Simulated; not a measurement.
## Electronic structure of Ba$_{8}$Ti$_{7}$FeO$_{24}$ (cell with a defect) in real space

Input file:

```
crystal:
  lattice:
    - [0.0, 0.0, 8.4044357369]
    - [0.0, 7.9705140075, 4.2022178684]
    - [-7.9705140075, 0.0, 4.2022178684]
  atoms:
    - { symbol: Ba, position: [0.7446510035, 0.5, 0.0] }
    - { symbol: Ba, position: [0.2446510035, 0.5, 0.0] }
    - { symbol: Ba, position: [0.4946510035, 0.0, 0.0] }
    - { symbol: Ba, position: [0.9946510035, 0.0, 0.0] }
    - { symbol: Ba, position: [0.4946510035, 0.5, 0.5] }
    - { symbol: Ba, position: [0.9946510035, 0.5, 0.5] }
    - { symbol: Ba, position: [0.7446510035, 0.0, 0.5] }
    - { symbol: Ba, position: [0.2446510035, 0.0, 0.5] }
    - { symbol: Fe, position: [0.490615474, 0.2455552952, 0.2454114604], spin: 4.0 }
    - { symbol: Ti, position: [0.9860258237, 0.25, 0.25] }
    - { symbol: Ti, position: [0.2360258237, 0.75, 0.25] }
    - { symbol: Ti, position: [0.7360258237, 0.75, 0.25] }
    - { symbol: Ti, position: [0.2360258237, 0.25, 0.75] }
    - { symbol: Ti, position: [0.7360258237, 0.25, 0.75] }
    - { symbol: Ti, position: [0.4860258237, 0.75, 0.75] }
    - { symbol: Ti, position: [0.9860258237, 0.75, 0.75] }
    - { symbol: O, position: [0.2606319522, 0.2563575682, 0.2518948546] }
    - { symbol: O, position: [0.7704398724, 0.25, 0.25] }
    - { symbol: O, position: [0.0204398724, 0.75, 0.25] }
    - { symbol: O, position: [0.5204398724, 0.75, 0.25] }
    - { symbol: O, position: [0.0204398724, 0.25, 0.75] }
    - { symbol: O, position: [0.5204398724, 0.25, 0.75] }
    - { symbol: O, position: [0.2704398724, 0.75, 0.75] }
    - { symbol: O, position: [0.7704398724, 0.75, 0.75] }
    - { symbol: O, position: [0.3764270648, 0.5097280686, 0.2480973999] }
    - { symbol: O, position: [0.8851916502, 0.5, 0.25] }
    - { symbol: O, position: [0.1351916502, 0.0, 0.25] }
    - { symbol: O, position: [0.6325772823, 0.0012678122, 0.2574064727] }
    - { symbol: O, position: [0.1351916502, 0.5, 0.75] }
    - { symbol: O, position: [0.6351916502, 0.5, 0.75] }
    - { symbol: O, position: [0.3851916502, 0.0, 0.75] }
    - { symbol: O, position: [0.8851916502, 0.0, 0.75] }
    - { symbol: O, position: [0.3716280662, 0.2560500356, 0.5153141985] }
    - { symbol: O, position: [0.8851916502, 0.25, 0.5] }
    - { symbol: O, position: [0.1351916502, 0.75, 0.5] }
    - { symbol: O, position: [0.6351916502, 0.75, 0.5] }
    - { symbol: O, position: [0.1351916502, 0.25, 1.0] }
    - { symbol: O, position: [0.6381476007, 0.2506067028, 0.994198887] }
    - { symbol: O, position: [0.3851916502, 0.75, 1.0] }
    - { symbol: O, position: [0.8851916502, 0.75, 1.0] }
  host:
    lattice:
      - [3.9852570038, 0.0, 0.0]
      - [0.0, 3.9852570038, 0.0]
      - [0.0, 0.0, 4.2022178684]
    atoms:
      - { symbol: Ba, position: [0.0, 0.0, -0.010697993] }
      - { symbol: Ti, position: [0.5, 0.5, 0.4720516474] }
      - { symbol: O, position: [0.5, 0.5, 0.0408797448] }
      - { symbol: O, position: [0.5, 0.0, 0.5203833004] }
      - { symbol: O, position: [0.0, 0.5, 0.5203833004] }
basis:
  ecutwfc: 420
  xc_grid: 2
kpoints:
  mp_grid: { grid: [2, 2, 2], shift: [0.0, 0.0, 0.0] }
hamiltonian:
  xc: pbe
scf:
  occupations: { method: gaussian, width: 0.01 }
output:
  forces: true
  stress: false
  eigenvalues: true
  populations: true
  charged_corrections: { defect_position: [0.48602582, 0.25, 0.25] }
  write_density: true
  write_potential: true
  elf: true
  volumetric_format: npy
magnetization:
  spin_polarized: true
relax:
  adjacent_minimum: "off"
  f_tol: 0.025
  max_steps: 60
```

Run with:

```sh
dft run input.yaml --threads 8 --pin off --max-ram 22528MiB --backend cpu --events-out ev --progress --plain --runs-dir out
```

The fields are those of the run's last geometry, not of the input's.

Spin-polarised.

Theory: DFT PBE, scalar-relativistic, plane waves, PAW.

The density is the valence pseudo-density of a PAW calculation; it isn't the true density close to the nuclei.

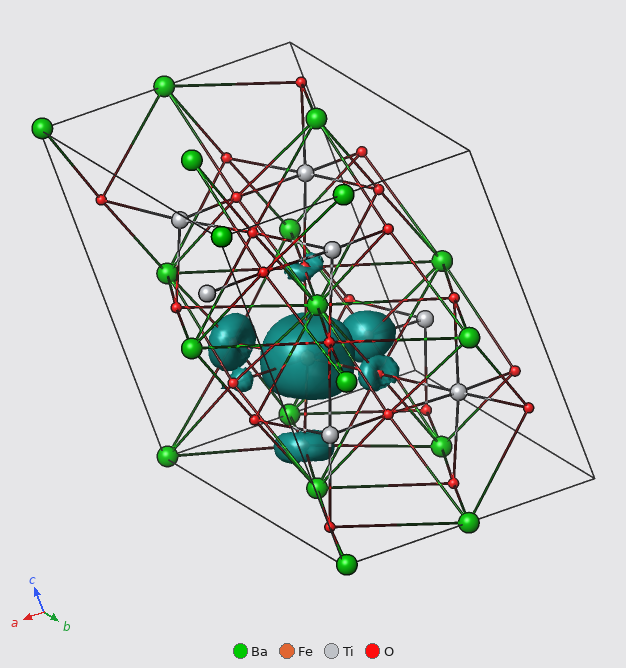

Figure 1. Isosurfaces of the spin density at +0.08 (teal) and −0.08 e/Å³ (pink), seen at an oblique angle. Sticks mark near contacts.

> Which atoms carry the moments, and with what signs?

The spin density sits on Fe: +2.8 μB in one cell of 40 atoms, with smaller moments on other sites: O (up to +0.20 μB): a single local moment. The cell of the calculation (40 atoms) carries 4.0 μB of net spin moment.

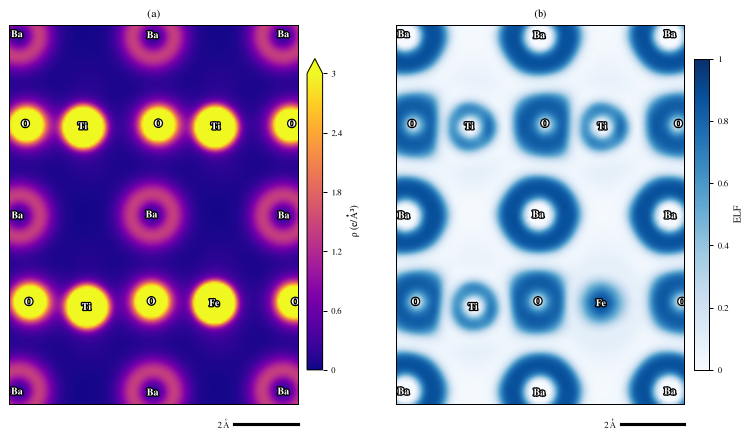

Figure 2. (a) valence electron density; (b) ELF on the (011̄) plane of the calculation cell.

> Interpret the plot.

The plane passes through Ba, Fe, Ti and O nuclei. Ti–O (1.81 Å): ρ is about 1.1 e/Å³ halfway; the ELF peaks at about 0.80 in the valence shell of O, 0.5 Å from its nucleus, and is about 0.30 at the midpoint; no localised pair shows between them. Ba–O (2.74 Å): ρ at the midpoint is about 0.23 e/Å³; the ELF is about 0.15 at the midpoint (an ionic contact with no shared pair). Fe–O (2.00 Å): the density is about 0.6 e/Å³ at the midpoint; the ELF peaks at about 0.80 in the valence shell of O, 0.6 Å from its nucleus, and is about 0.20 at the midpoint; no localised pair shows between them. Between the atoms the lowest density in this plane is 0.03 e/Å³. The features right at Ba, Fe and Ti lie inside the PAW spheres, where the map follows smoothed inner orbitals and isn't to be read closely.

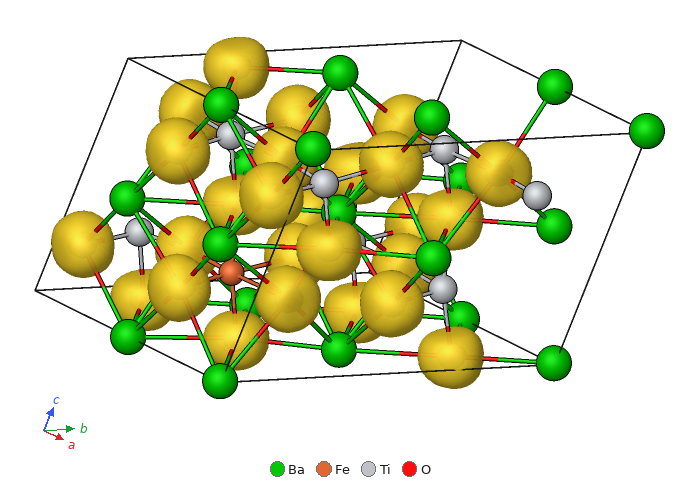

Figure 3. Isosurface of the ELF at 0.7 (yellow), seen at an oblique angle. Core shells and regions of very low density are left out. Sticks mark near contacts.

> Identify the bonds, lone pairs and shells in this picture.

At this value the surface marks out 24 regions wrapped around O (the valence shell of each), counted in one cell of 40 atoms. Any copies at cell faces, edges or corners count once.


 Fe–O (1.83 Å): the ELF peaks at about 0.80 in the valence shell of O, 0.6 Å from its nucleus, and is about 0.25 at the midpoint; no shared electron pair shows on this line.

> Metal or insulator at this level of theory?

It is gapped, with a Kohn–Sham gap of 0.75 eV on the k-point mesh, an upper bound to the gap of this method.

The PBE relaxation behind this (40 atoms in its input) needed 8.1 min on 8 threads of Arm Neoverse V1, with a peak memory of 4.6 GiB. The machine was shared, so the time is rough. The program was a development build.
